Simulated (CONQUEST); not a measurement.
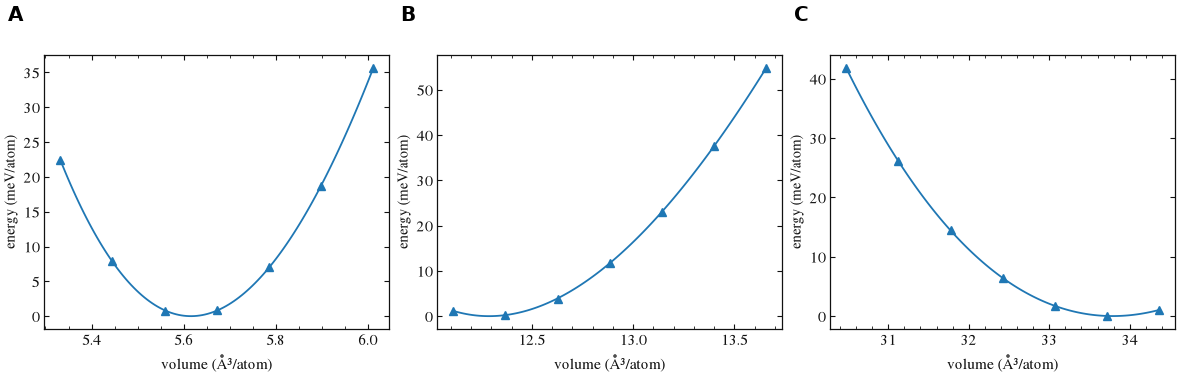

Each panel shows the energy against volume for one of these solids: C, P6_3/mmc (No. 194); Cu₂O, Pn-3m (No. 224); MgTe, P6_3mc (No. 186).

How it was computed, with CONQUEST 1.3: DFT in numerical atomic orbitals with pseudopotentials, no spin polarisation; energies at scaled volumes of the given cell, shape and fractions fixed, counted from the fit's minimum, third-order Birch-Murnaghan fit. Level: LDA.

**Which panel belongs to which solid?**

A is C (energy from 0.80 meV/atom to 35.70 meV/atom, V0 5.616 Å³/atom, B0 459 GPa); B is Cu₂O (energy from 0.30 meV/atom to 54.90 meV/atom, V0 12.29 Å³/atom, B0 143 GPa); C is MgTe (energy from 0.00 meV/atom to 41.89 meV/atom, V0 33.79 Å³/atom, B0 34.7 GPa).

For C, limits of the calculation: the atomic fractions, and in a volume scan the shape, are frozen while scaling, which makes layered, chain and framework solids too stiff.

For MgTe, limits of the calculation: the atomic fractions, and in a volume scan the shape, are frozen while scaling, which makes layered, chain and framework solids too stiff.

Time and hardware: 3 timed runs behind this (LDA equation of state) took 7.8 to 21 min of wall time each, on one thread of various AMD EPYC and Intel Xeon processors. The hosts were shared, so the times are rough.
